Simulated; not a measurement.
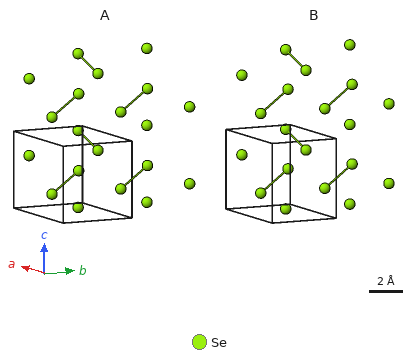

Two geometries of a crystal of Se (set up in P3_121), drawn at one scale. One is the start of a relaxation, the other its converged end. A ball-and-stick model of the cell of the calculation, repeated 1 × 2 × 2 with one cell outlined, seen from a free direction.

All numbers below come from an electronic-structure code, DFT PBE+D3(BJ), scalar-relativistic, plane waves, PAW. Settings: plane-wave cutoff 420 eV; k-point mesh 9 × 9 × 6; occupations gaussian; smearing width 0.02 eV; no spin polarisation; cell and atoms relaxed; force threshold 0.005 eV/Å; at most 80 steps.

Question: Which of the two is the end point?

Answer: Structure B is the relaxed one. After 5 accepted moves (6 points after the start) the energy has fallen by 72.9 meV per cell of the calculation. The largest force component goes from 0.42 to 0.0024 eV/Å. The pressure goes from 0.73 to −0.01 GPa. At 1 point the geometry stayed and the basis and grid were re-selected for the new cell (energy shift of 0.5 meV per cell of the calculation at most each time). The largest moves relative to the cell, 0.089 Å, are those of Se atoms. Cell: a = b 4.366 → 4.068 Å (−6.8 %), c 4.954 → 5.128 Å (+3.5 %). Volume −10.1 %. Among the contacts that change: Se–Se 2.373 → 2.441 Å. The space group stays P3_121 (No. 152). The run took 110 s on 1 thread of AMD EPYC 7R43 64-Core Processor (Zen 3), on a shared host, peak memory 0.45 GiB.
